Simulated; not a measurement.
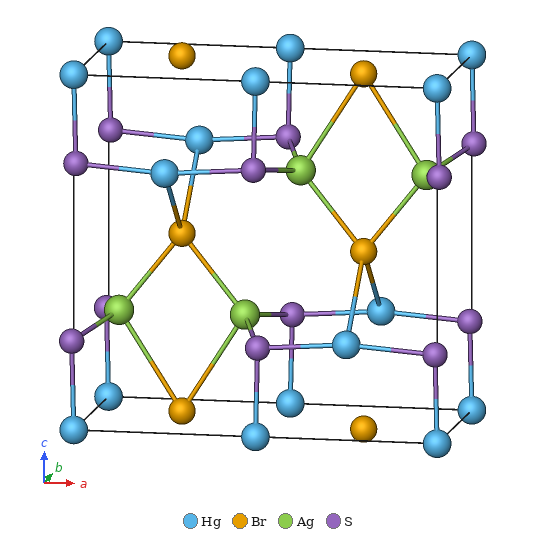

The figure gives a ball-and-stick picture of the atoms, viewed slightly off an axis. Atoms at the boundary of the conventional unit cell (the box) are drawn once for each face, edge or corner they touch.

The cell is given by a = 9.59 Å, b = 4.63 Å, c = 9.37 Å, α = 90.00°, β = 90.00°, γ = 90.00°.

The composition is AgHgSBr.

> Identify the space group.

Pmma (No. 51).

> What surrounds each Ag atom?

Two Br and two S (about 2.7 to 3.1 Å to Br, 2.5 Å to S).

> How far does the bonding extend?

The bonds build a three-dimensional framework.

The picture shows a structure as deposited in the Crystallography Open Database, scaled to 98.2 % of the listed volume; the geometry isn't optimised. It was run through an electronic-structure code as a DFT input.

The run behind this (16 atoms in its input) needed 70 s (wall time) on one thread (processor not recorded). The program was a development build.
